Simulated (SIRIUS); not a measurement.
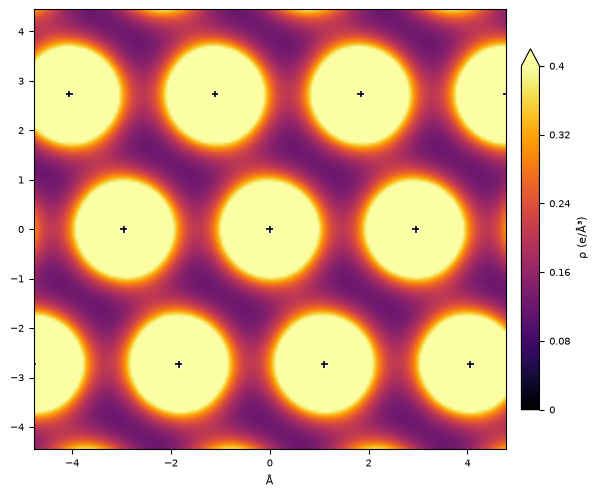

The total electron density on a plane through atoms (crosses mark nuclei in the plane).

All numbers below come from SIRIUS, Kohn-Sham DFT of a periodic cell, PBE, all-electron FP-LAPW.

Candidates:
A. Ge, a = 2.93 Å, b = 2.95 Å, c = 2.95 Å, α = 112.04°, β = 101.10°, γ = 115.18°. Space group P-1; a generated structure, not necessarily the stable one.
B. BN, a = 2.50 Å, b = 2.50 Å, c = 10.12 Å, α = 90.00°, β = 90.00°, γ = 120.00°. Space group R3m; a cell that goes back to a database of computed crystals (as listed there, or changed since), not necessarily the ambient phase.

> Which candidate gave the map?

Candidate A: Ge on the (100) plane of the conventional cell, which holds Ge. Ge–Ge (2.95 Å): ρ is about 0.2 e/Å³ halfway.

Time and hardware: of two timed runs behind this (PBE single point), the shorter took 1.8 min of wall time and the longer 3.8 min, on one thread of Arm Neoverse V1. The hosts were shared with other jobs.
